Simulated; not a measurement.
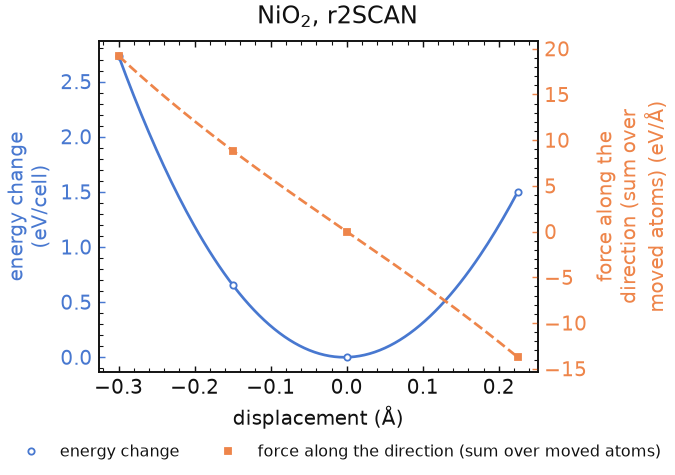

The plot gives the computed energy change and force along the direction (sum over moved atoms) against displacement for NiO₂, space group P6_3/mmc (No. 194).

Starting cell:
```yaml
crystal:
  lattice:
    - [2.77345, 0.00000, 0.00000]
    - [-1.38673, 2.40188, 0.00000]
    - [0.00000, 0.00000, 10.27003]
  atoms:
    - { symbol: Ni, position: [0.00000, 0.00000, 0.00000] }
    - { symbol: Ni, position: [0.00000, 0.00000, 0.50000] }
    - { symbol: O, position: [0.66667, 0.33333, 0.09159] }
    - { symbol: O, position: [0.66667, 0.33333, 0.40841] }
    - { symbol: O, position: [0.33333, 0.66667, 0.90841] }
    - { symbol: O, position: [0.33333, 0.66667, 0.59159] }
```

How it was computed, with an electronic-structure code: all atoms of one element of a crystal moved along a line, all else fixed, by plane-wave density functional theory with PAW datasets, free energies less that of the undisturbed cell; scalar-relativistic. Level: r2SCAN, no spin polarisation.

| setting | value |
| --- | --- |
| wave cutoff | 500 eV |
| k mesh | 12×12×4 |
| occupations | Gaussian |
| smearing width | 0.05 eV |
| k shift | (0, 0, 0) (mesh steps) |
| start | relaxed |
| moved element | Ni |
| direction | (0, −0.8622, 0.5065) (Cartesian unit vector) |

Q: Is the starting structure at a minimum along this coordinate?

A: Yes: the energy rises on both sides of the starting structure, which is therefore a minimum along this path.

Q: What does the force along the direction (sum over moved atoms) do across the range?

A: It falls from 19.2 eV/Å at displacement −0.300 Å to −13.7 eV/Å at 0.225 Å, and changes sign near 0.00 Å.

Limits of the calculation: run without spin, though Ni often carries a moment.

The computed values:

```json
{"displacement (Å)": "-0.300", "energy change (eV/cell)": "2.73", "force along the direction (sum over moved atoms) (eV/Å)": "19.2"}
{"displacement (Å)": "-0.150", "energy change (eV/cell)": "0.66", "force along the direction (sum over moved atoms) (eV/Å)": "8.9"}
{"displacement (Å)": "0.000", "energy change (eV/cell)": "0.00", "force along the direction (sum over moved atoms) (eV/Å)": "0.0"}
{"displacement (Å)": "0.225", "energy change (eV/cell)": "1.50", "force along the direction (sum over moved atoms) (eV/Å)": "-13.7"}
```

Time and hardware: 4 of the runs behind this (r2SCAN single point; inputs of 6 atoms) took 52 s to 3.5 min of wall time each, on one thread of Intel Xeon at 2.5 GHz (Skylake/Cascade Lake). Launch command: `dft run input.yaml --threads 1 --pin off --max-ram 2560MiB --backend cpu --events-out ev --progress --plain --runs-dir out`. The hosts were shared with other jobs. The program was a development build.
